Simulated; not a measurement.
Start from this file.

```cif
data_structure
_symmetry_space_group_name_H-M 'P -3 m 1'
_symmetry_Int_Tables_number 164
_cell_length_a 2.7118
_cell_length_b 2.7118
_cell_length_c 23.9223
_cell_angle_alpha 90.000
_cell_angle_beta 90.000
_cell_angle_gamma 120.000
_cell_volume 152.35
loop_
_atom_site_label
_atom_site_type_symbol
_atom_site_symmetry_multiplicity
_atom_site_Wyckoff_symbol
_atom_site_fract_x
_atom_site_fract_y
_atom_site_fract_z
_atom_site_occupancy
C1 C 2 c 0.00000 0.00000 0.57116 1
C2 C 2 d 0.33333 0.66667 0.42882 1
```

> What would you see if this were drawn?

The element is carbon. The cell holds four atoms. C is coordinated by three C in a trigonal planar arrangement at 1.57 Å. The contacts within bonding distance build C layers parallel to (001).

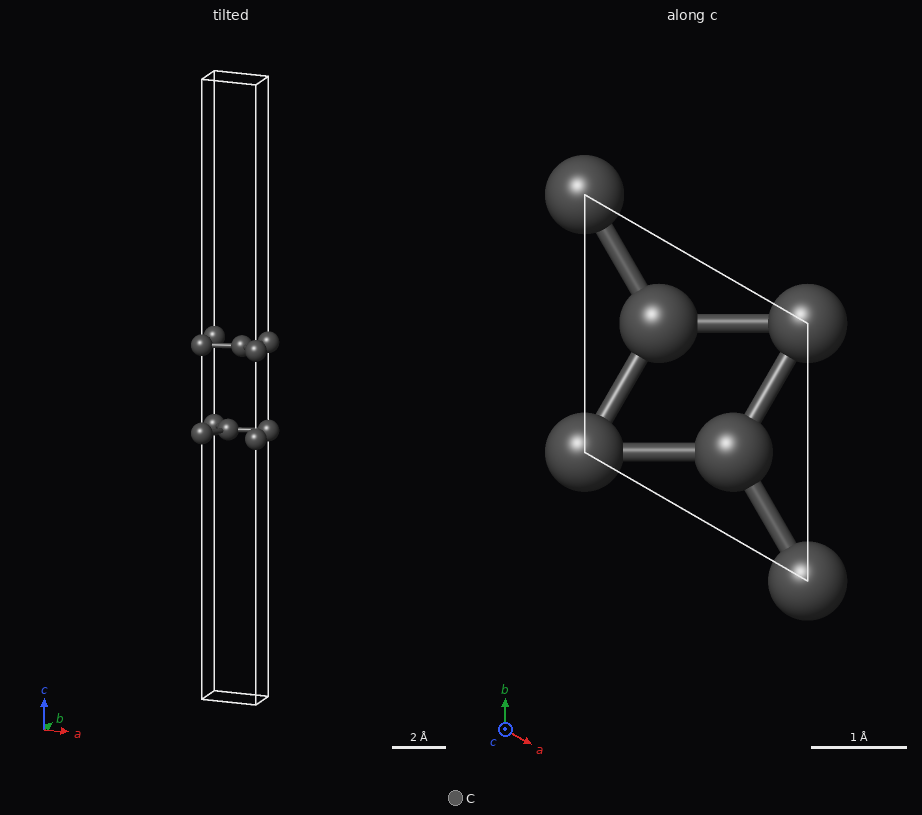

View slightly off an axis and along the c axis, drawn as a ball-and-stick model. Lines trace the edges of the simulation cell. Colours: carbon dark grey.

Starting structure: a structure listed in the Materials Project. The cell was then strained or its atoms displaced on purpose. A calculation with the program used it as input.

At this level of theory the cell isn't at rest (stretched, at -15 GPa), so its distances can differ from those at equilibrium, the more so the softer the solid.

Timing: the PBE+D3(BJ) single point behind this (4 atoms in its input) took 5.6 s (wall time) on one thread of Intel Xeon 6975P-C (Granite Rapids), with a peak memory of 0.54 GiB. Launch command: `dft run input.yaml --threads 1 --pin off --max-ram 2560MiB --backend cpu --events-out ev --progress --plain --runs-dir out`. The host was shared with other jobs. The program was a development build.
